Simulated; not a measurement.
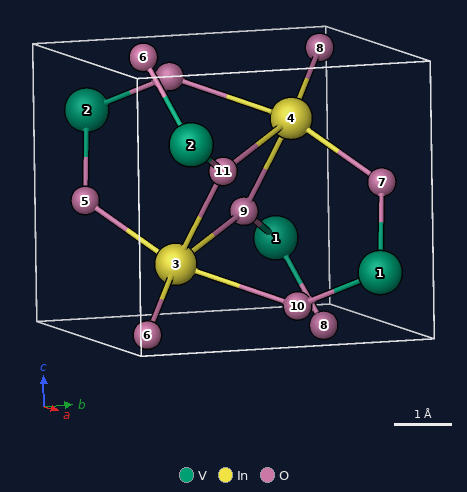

**Figure 1.** The structure as given in the input (ball-and-stick view of the cell of the calculation, seen slightly off an axis; atoms are numbered from 1 in the order of the input). Near neighbours in the crystal (not all of them lie inside the picture): V has 6 O at 1.73 to 2.10 Å; In has 6 O at 2.08 to 2.30 Å; O has 1 In at 2.08 Å and 2 V at 1.85 to 2.10 Å; O has 2 In at 2.15 to 2.30 Å and 1 V at 1.73 Å.

**Run report: VInO4, band-structure calculation (part 1 of 2)**

System: VInO4 (12 atoms in the cell).
Method: DFT, r2SCANh, plane waves, PAW, no spin polarisation.

The structure derives from a Materials Project entry. The geometry comes from this level: r2SCAN. Figures and captions count atoms from 1; the log counts them from 0 in places.

## Log
```
Warning: output.stress: scf.convergence.dr2_threshold = 1e-7 eV (the SCF's general default) is looser than the 1.2e-9 eV advised for a printed stress (1e-10 eV for each atom of the cell: 12). What an SCF threshold leaves in a stress goes as its square root, and in the free energy as the threshold itself, and one threshold admits the most on a small cell: of the crystals measured, under no hybrid functional and no lock of the moments, on runs that ended without the residual-converged pass, on stresses that held no estimate of that error, the worst erred by over 100 MPa in a component at 1e-7 eV an atom and by under 5 at 1e-10. Set scf.convergence.dr2_threshold to 1.2e-9 eV or tighter. The threshold is an SCF's pass mark: one that does not reach it within its budget of iterations ends unconverged, or closes short of it on a stop that the run arms, and scf.convergence.dr2_threshold's page says what that costs each kind of run
Warning: output.stress: scf.exx.energy_threshold = 1e-6 eV is looser than the 1.2e-7 eV advised for a stress under a hybrid functional (1e-8 eV for each atom of the cell: 12). Every SCF of the exchange loop can meet its threshold on dr2 while the loop round them stops early: no threshold on dr2 bounds what that leaves in the stress. Set scf.exx.energy_threshold to 1.2e-7 eV or tighter. The threshold is the loop's pass mark: a loop that does not reach it within its budget of cycles ends unconverged, and scf.exx.energy_threshold's page has the law
scf.n_extra_bands = 7 over 50 filled bands (N_el = 100.0): the run solves 57 bands
Engine: dft, x86_64-unknown-linux-gnu
Pseudopotentials: kind: paw
Pseudopotential: V, paw, valence charge 13, recommended cutoff 500 eV (meta_gga), V.paw
Pseudopotential: In, paw, valence charge 13, recommended cutoff 500 eV (meta_gga), In.paw
Pseudopotential: O, paw, valence charge 6, recommended cutoff 500 eV (meta_gga), O.paw
Functional definition: r2SCANh
  parameter a = 0.1
  parameter k0 = 0.174
  parameter k1 = 0.065
  parameter a1 = 4.9479
  exchange = (1 - a)*r2scan_x(k0 = k0, k1 = k1, a1 = a1) + a*exact_x
  correlation = r2scan_c
davidson cushion auto → on  (no smearing: the cushion is to keep the highest requested band from converging to the state above it; pin scf.eigensolver.cushion to override)
Crystal: 12 atoms, lattice volume = 131.744 Å³
Basis set: ecut = 500 eV, 3345 PW (Γ), exchange–correlation on 144×180×160 points (64 copies of the dense FFT grid, shifted against one another)
Bands: 57, of which v1, the nominal top of the filled ones, is band 50 counted from 1 (49 counted from 0)
Symmetry: 4 space group operations
Space group: P2/c (ITA 13), of the structure as read, at distance tolerance 5.1e-5 Å
k-points: 30 of 64
Non-local potential: V, projectors of the file, l = 0: 3, l = 1: 2, l = 2: 3, l = 3: 1
Non-local potential: In, projectors of the file, l = 0: 2, l = 1: 2, l = 2: 2, l = 3: 2
Non-local potential: O, projectors of the file, l = 0: 2, l = 1: 2, l = 2: 1
PAW form: soft (Blöchl's): semilocal exchange-correlation on the pseudo side does not see the compensation charge
PAW frozen core: V, regenerated for the run's functional, and the local potential with it (the file was generated under x = pbe(κ = 0.804, μ = 0.2195149727645171), c = pbe(β = 0.06672455060314922))
PAW frozen core: In, regenerated for the run's functional, and the local potential with it (the file was generated under x = pbe(κ = 0.804, μ = 0.2195149727645171), c = pbe(β = 0.06672455060314922))
PAW frozen core: O, regenerated for the run's functional, and the local potential with it (the file was generated under x = pbe(κ = 0.804, μ = 0.2195149727645171), c = pbe(β = 0.06672455060314922))
PAW one-centre angular grid: V, 590 points (default); XC on 160 Gauss nodes
PAW one-centre angular grid: In, 590 points (default); XC on 289 of its mesh's 2783 points in the sphere
PAW one-centre angular grid: O, 302 points (default); XC on 160 Gauss nodes
Initial density: superposition of atomic densities (neutral atoms: chi_scale 0, normalization atom), corrected by the library's trained network
Initial wavefunctions: pseudopotential atomic-orbital guess
Functional: x = r2scan, c = r2scan; τ floored in thin density (d = 2e-4 eV/Å³), warm-up for x = 0.9 r2scan + 0.1 exact, c = r2scan; τ floored in thin density (d = 2e-4 eV/Å³)
SCF iter   1: F=—  HF=-21612.328626 eV  |F-HF|=—  |Δ(HF+E_count)|=         —  Δρ=3.47e-2  dr2=1.91e0  dr2_τ=7.08e-1  ethr=1.77e-3  ⟨swp⟩=5.2  Hψ=7818  notcnv=0
preconditioner: auto → none  [insulator: Δε(μ)=2.561 eV  Ē_g=11.623 eV  n_scr=38 (ndim 8)  ℏωp=29.7 eV  f_vac=0.027]
SCF iter   2: F=—  HF=-21614.241335 eV  |F-HF|=—  |Δ(HF+E_count)|=    1.91e0  Δρ=1.10e-1  dr2=2.06e1  dr2_τ=8.81e-1  ethr=1.77e-3  ⟨swp⟩=4.3  Hψ=5217  notcnv=0  defer=2  recentre
SCF iter   3: F=—  HF=-21612.356518 eV  |F-HF|=—  |Δ(HF+E_count)|=    1.88e0  Δρ=1.34e-2  dr2=2.67e-1  dr2_τ=5.72e-3  ethr=1.77e-3  ⟨swp⟩=4.0  Hψ=4757  notcnv=0
iter 4 solved again at ethr=1.25e-5 eV; its pass at ethr=2.67e-4 eV (dr2=1.25e-2 eV) is discarded
SCF iter   4: F=—  HF=-21612.329061 eV  |F-HF|=—  |Δ(HF+E_count)|=   2.75e-2  Δρ=3.90e-3  dr2=1.26e-2  dr2_τ=1.99e-3  ethr=1.25e-5  ⟨swp⟩=3.2  Hψ=7824  notcnv=0  defer=1
SCF iter   5: F=—  HF=-21612.331724 eV  |F-HF|=—  |Δ(HF+E_count)|=   2.66e-3  Δρ=4.20e-3  dr2=2.60e-2  dr2_τ=8.13e-4  ethr=1.25e-5  ⟨swp⟩=3.0  Hψ=4073  notcnv=0
SCF iter   6: F=—  HF=-21612.328605 eV  |F-HF|=—  |Δ(HF+E_count)|=   3.12e-3  Δρ=9.01e-4  dr2=1.43e-3  dr2_τ=3.24e-5  ethr=1.25e-5  ⟨swp⟩=3.0  Hψ=3990  notcnv=0
SCF iter   7: F=-21612.328484 eV  HF=-21612.328497 eV  |F-HF|=1.36e-5  |Δ(HF+E_count)|=   1.08e-4  Δρ=1.29e-4  dr2=1.92e-5  dr2_τ=4.53e-6  ethr=1.43e-6  ⟨swp⟩=2.2  Hψ=3786  notcnv=0
SCF 1 stopped early in 7 iterations: F = -21612.328484 eV  dr2 = 1.92e-5
  greatest PAW one-centre occupation: 1.000 electrons in one spin orbital (limit 2), on the V atom at site 1 (counted from 0), in its partial waves of l = 0
Initial density: handed on by an earlier stage of this run
Initial wavefunctions: those handed on with the density
Functional: x = 0.9 r2scan + 0.1 exact, c = r2scan; τ floored in thin density (d = 2e-4 eV/Å³)
Frozen-core exchange: fock
SCF iter   1: F=—  HF=-21608.840955 eV  |F-HF|=—  |Δ(HF+E_count)|=         —  Δρ=1.84e-2  dr2=6.42e-1  dr2_τ=1.63e-2  ethr=1.92e-7  ⟨swp⟩=8.1  Hψ=10386  notcnv=0
preconditioner: auto → none  [insulator: Δε(μ)=3.111 eV  Ē_g=12.530 eV  n_scr=38 (ndim 8)  ℏωp=29.7 eV  f_vac=0.026]
SCF iter   2: F=—  HF=-21608.753915 eV  |F-HF|=—  |Δ(HF+E_count)|=   8.70e-2  Δρ=4.29e-3  dr2=3.19e-2  dr2_τ=1.25e-3  ethr=1.92e-7  ⟨swp⟩=6.9  Hψ=8253  notcnv=0  defer=21
SCF iter   3: F=—  HF=-21608.749629 eV  |F-HF|=—  |Δ(HF+E_count)|=   4.29e-3  Δρ=4.73e-4  dr2=7.35e-4  dr2_τ=2.53e-5  ethr=1.92e-7  ⟨swp⟩=5.0  Hψ=6847  notcnv=0
SCF iter   4: F=—  HF=-21608.755208 eV  |F-HF|=—  |Δ(HF+E_count)|=   5.58e-3  Δρ=7.62e-4  dr2=8.80e-4  dr2_τ=3.17e-5  ethr=1.86e-7  ⟨swp⟩=4.0  Hψ=5622  notcnv=0
SCF iter   5: F=—  HF=-21608.755107 eV  |F-HF|=—  |Δ(HF+E_count)|=   1.01e-4  Δρ=2.53e-4  dr2=1.35e-4  dr2_τ=6.45e-6  ethr=1.86e-7  ⟨swp⟩=4.0  Hψ=5208  notcnv=0
SCF iter   6: F=—  HF=-21608.755087 eV  |F-HF|=—  |Δ(HF+E_count)|=   2.01e-5  Δρ=8.85e-5  dr2=1.58e-5  dr2_τ=4.69e-7  ethr=1.26e-7  ⟨swp⟩=2.0  Hψ=3780  notcnv=0
SCF iter   7: F=—  HF=-21608.755139 eV  |F-HF|=—  |Δ(HF+E_count)|=   5.20e-5  Δρ=6.59e-5  dr2=3.80e-6  dr2_τ=2.31e-7  ethr=1.14e-8  ⟨swp⟩=3.3  Hψ=4605  notcnv=0
SCF iter   8: F=-21608.755138 eV  HF=-21608.755139 eV  |F-HF|=4.19e-7  |Δ(HF+E_count)|=   5.18e-7  Δρ=2.08e-5  dr2=6.37e-7  dr2_τ=2.47e-8  ethr=3.64e-9  ⟨swp⟩=2.1  Hψ=3785  notcnv=0
SCF 2 stopped early in 8 iterations: F = -21608.755138 eV  dr2 = 6.37e-7
  Residual-converged pass: ⟨swp⟩=4.0  Hψ=5275  notcnv=0  max |occ|·‖R‖ = 6.6e-6 eV (tolerance 6.7e-6 eV)  dr2=6.06e-7  dr2_τ=2.04e-8  dr2_onsite=6.51e-8  max |Δocc| = 0.0e0
hybrid outer 1: dexx = +5.204e-3 eV, tail = 6.81e-6 eV
Frozen-core exchange: fock
SCF iter   1: F=—  HF=-21608.755090 eV  |F-HF|=—  |Δ(HF+E_count)|=         —  Δρ=3.92e-5  dr2=2.51e-6  dr2_τ=1.56e-7  ethr=3.41e-8  ⟨swp⟩=3.1  Hψ=4015  notcnv=0
preconditioner: auto → none  [insulator: Δε(μ)=2.774 eV  Ē_g=12.247 eV  n_scr=38 (ndim 8)  ℏωp=29.7 eV  f_vac=0.027]
SCF iter   2: F=—  HF=-21608.755090 eV  |F-HF|=—  |Δ(HF+E_count)|=   2.57e-7  Δρ=9.43e-6  dr2=1.08e-7  dr2_τ=1.09e-8  ethr=2.42e-9  ⟨swp⟩=3.1  Hψ=4011  notcnv=0
SCF iter   3: F=-21608.755090 eV  HF=-21608.755090 eV  |F-HF|=1.91e-9  |Δ(HF+E_count)|=   8.46e-8  Δρ=2.75e-6  dr2=4.17e-9  dr2_τ=7.62e-10  ethr=9.83e-11  ⟨swp⟩=4.4  Hψ=4945  notcnv=0  defer=1
SCF 3 converged in 3 iterations: F = -21608.755090 eV  dr2 = 4.17e-9
  Residual-converged pass: ⟨swp⟩=3.2  Hψ=5079  notcnv=0  max |occ|·‖R‖ = 1.1e-6 eV (tolerance 1.1e-6 eV)  dr2=4.05e-9  dr2_τ=7.62e-10  dr2_onsite=1.21e-9  max |Δocc| = 0.0e0
```

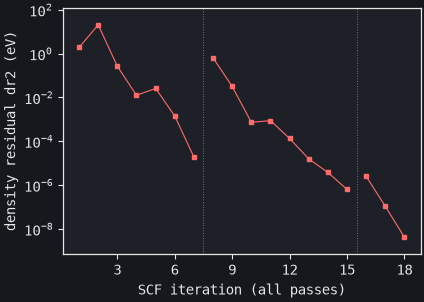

**Figure 2.** Convergence of the self-consistent field: density residual dr2 against the SCF iteration. The run starts with a semilocal functional; after that each stretch between dotted lines is one SCF of the hybrid functional between two exact rebuilds of the exchange operator by the outer loop. Early passes are stopped at a loose threshold. The passes take 7, 8 and 3 iterations.

```
hybrid outer 2: dexx = +8.821e-8 eV, tail = 1.28e-8 eV, Δε = 8.49e-4 eV (about 4.37e-5 eV left of the loop's levels), ΔF = 4.12e-3 eV/Å (tail 5.34e-4)
NSCF: frozen V_eff on 8 k-points
hybrid SCF converged: 2 outer / 11 inner (+7 warm-up), last move |dexx| = 8.82e-8 eV, tail = 1.28e-8 eV
Stability not checked: this state was not tested for a lower state beside it, because the functional holds exact exchange (a hybrid, or Hartree-Fock), whose exchange loop this test does not read (fock_operator; see scf.lower_state_search)
Free energy (F): -21608.755090 eV
Frozen-core exchange: fock
Harris-Foulkes:  -21608.755090 eV  (|F-HF|=1.91e-9)
Internal energy: -21608.755090 eV  (E = F + TS)
E sigma→0 (E₀):  -21608.755090 eV
Fermi energy:    7.973420 eV
--- Per-component energies (eV) ---
  E_band       = -670.808610
  E_kinetic    = 2573.818956
  E_local      = -7034.986874  (includes V_loc(G=0)·N_el)
  E_nonlocal   = 1011.900761
  E_hartree    = 2764.569520
  E_xc         = -1126.283220
  E_vxc        = -1285.433608  (∫ρ·V_xc dr)
  E_exx        = -141.433936  (= α·E_x^exact, valence–valence)
  E_paw        = -11862.796374  (= ΣΔE_a)
  E_vpaw       = -1262.376926  (= ΣTr[D̂ρ^β])
  E_aug_tail   = 0.008428  (compensation charges beyond the density's cutoff)
  E_vtau       = 79.985545  (kinetic-family band-sum trace: ∫τ·v_τ [+ j·A + Jᵃ·Aᵃ] dr)
  E_ewald      = -7794.726279
  E_core_change = 1.173927  (= ΣΔE_core)
  E_smearing   = -0.000000  (= −TS)
  E_closure    = 0.000002  (closes the sum)
  Σ components = -21608.755090   (vs F -21608.755090, Δ=3.64e-12)
--- Forces (eV/Å), atoms counted from 1 ---
  atom   1  V     -0.00000000    -0.20074138     0.00000000
  atom   2  V      0.00000000     0.20074138    -0.00000000
  atom   3  In    -0.00000000    -0.03024180     0.00000000
  atom   4  In     0.00000000     0.03024180    -0.00000000
  atom   5  O     -0.08326723     0.03753605     0.07686216
  atom   6  O      0.08326723     0.03753605    -0.07686216
  atom   7  O      0.08326723    -0.03753605    -0.07686216
  atom   8  O     -0.08326723    -0.03753605     0.07686216
  atom   9  O     -0.17053244     0.20311216    -0.09209305
  atom  10  O      0.17053244     0.20311216     0.09209305
  atom  11  O      0.17053244    -0.20311216     0.09209305
  atom  12  O     -0.17053244    -0.20311216    -0.09209305
  max |Σ_I F_I| component: 2.78e-17 eV/Å
--- Stress (GPa, compression-positive) ---
       -2.990816       0.000000      -0.095707
        0.000000      -2.608483      -0.000000
       -0.095705      -0.000000      -2.768227
  P = ⅓ Tr σ = -2.7892 GPa (-27.892 kbar)
--- Band table (eV; the first three rows and the last of 30) ---
  k-point 0: bands = ["-60.8875", "-60.8795", "-33.1116", "-33.0902", "-33.0684", "-33.0219", "-32.9818", "-32.9472", "-11.8874", "-10.7806", "-10.7247", "-10.5088", "-10.4450", "-10.2527", "-10.0719", "-10.0066", "-5.4958", "-5.4765", "-5.3861", "-5.3747", "-5.2939", "-5.2808", "-5.2760", "-5.2642", "-5.0815", "-4.9842", "1.9080", "1.9315", "2.6465", "3.0735", "3.5074", "3.6765", "3.8734", "4.3828", "4.5132", "4.5752", "4.8432", "4.9004", "5.1888", "5.5534", "5.7243", "5.8292", "5.9011", "6.5761", "6.8998", "7.0327", "7.1510", "7.2259", "7.5839", "7.8196", "11.1474", "11.4126", "11.4753", "11.7385", "11.9450", "12.3436", "13.5738"]
  k-point 1: bands = ["-60.8863", "-60.8806", "-33.1098", "-33.0955", "-33.0619", "-33.0316", "-32.9727", "-32.9501", "-11.7057", "-10.8614", "-10.7374", "-10.5368", "-10.4530", "-10.3677", "-10.0325", "-10.0141", "-5.4966", "-5.4544", "-5.3882", "-5.3531", "-5.3313", "-5.3013", "-5.2589", "-5.2237", "-5.1007", "-5.0116", "1.8386", "1.8775", "2.8976", "3.3056", "3.3082", "3.6674", "3.9356", "4.1433", "4.3413", "4.6264", "4.7023", "4.9693", "5.4063", "5.5987", "5.6333", "5.8287", "6.2275", "6.5524", "6.6429", "7.1174", "7.2244", "7.2919", "7.5504", "7.8429", "11.1724", "11.3493", "11.4289", "11.4990", "11.8801", "12.0585", "13.5072"]
```

Timing: the r2SCANh single point behind this (12 atoms in its input) took 2.4 min (wall time) on 4 threads of Intel Xeon 6975P-C (Granite Rapids), with a peak memory of 6 GiB. Command: `dft run input.yaml --threads 4 --pin off --max-ram 7372MiB --backend cpu --events-out ev --progress --plain --runs-dir out`. The host was shared, and the program was a development build.
